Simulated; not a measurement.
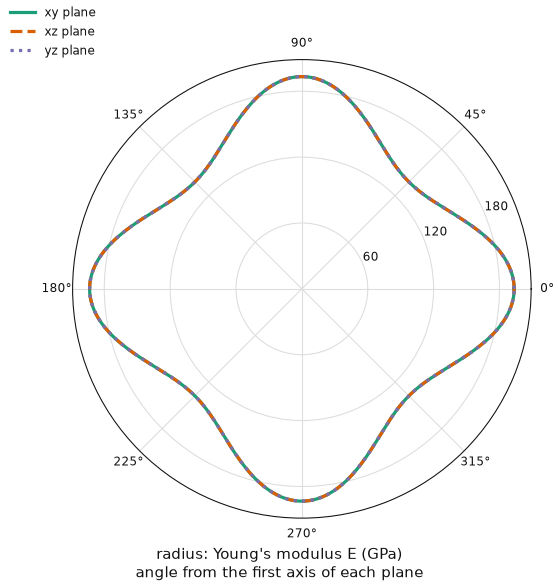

Plotted: Young's modulus as a function of direction in the xy, xz and yz planes.

Calculation: plane-wave DFT, no spin polarisation; elastic constants in Voigt order on the axes of the given cell. Level: PBE.

Question: For which of these solids was it computed?
A. CdF₂, Fm-3m (No. 225), 13.0 Å³/atom
B. Li₂S, Fm-3m (No. 225), 15.3 Å³/atom
C. Li₂O, Fm-3m (No. 225), 8.4 Å³/atom

Answer: C, Li₂O: E along x, y, z: 193, 193, 193 GPa. The others give: CdF₂, E along x, y, z: 142, 142, 142 GPa; Li₂S, E along x, y, z: 78.2, 78.2, 78.2 GPa.

For CdF₂, limits of the calculation: cell stressed by over 3 GPa.

Run times: 3 timed runs behind this (PBE elastic-constant) took 3.2 to 15 s of wall time each, on 2 threads of Intel Xeon Platinum 8259CL (Skylake/Cascade Lake) or Intel Xeon Platinum 8488C (Sapphire Rapids). Shared hosts; development build.
